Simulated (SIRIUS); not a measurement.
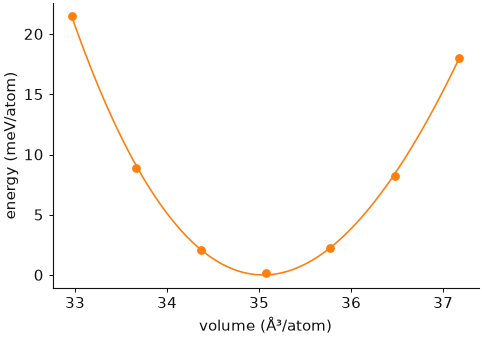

The figure shows the energy against volume.

Computed with SIRIUS 7.12.0: all-electron LAPW DFT, no spin polarisation; energies at scaled volumes of the given cell, shape and fractions fixed, counted from the fit's minimum, third-order Birch-Murnaghan fit. Level: PBE with D4.

### For which of these solids was it computed?
A. HfC, Fm-3m (No. 225)
B. PtSe₂, P-3m1 (No. 164)
C. Bi, R-3m (No. 166)
D. ZnCu, Pm-3m (No. 221)

C, Bi: energy from 0.17 meV/atom to 21.50 meV/atom, V0 35.04 Å³/atom, B0 49.7 GPa. The others give: ZnCu, energy from 0.10 meV/atom to 31.86 meV/atom, V0 12.46 Å³/atom, B0 131 GPa; PtSe₂, energy from 0.68 meV/atom to 67.85 meV/atom, V0 20.81 Å³/atom, B0 120 GPa; HfC, energy from 0.41 meV/atom to 45.97 meV/atom, V0 12.4 Å³/atom, B0 238 GPa.

For Bi, limits of the calculation: spin-orbit coupling left out, heavy elements; shape and atomic fractions are frozen while scaling, which makes layered, chain and framework solids too stiff.

For PtSe₂, limits of the calculation: spin-orbit coupling left out, heavy elements; shape and atomic fractions are frozen while scaling, which makes layered, chain and framework solids too stiff.

Timing: 4 timed runs behind this (PBE+D4 equation of state; inputs of 2 to 3 atoms) took 6.9 to 22 min of wall time each, on one thread of various AMD EPYC, Arm Neoverse and Intel Xeon processors. The hosts were shared with other jobs.
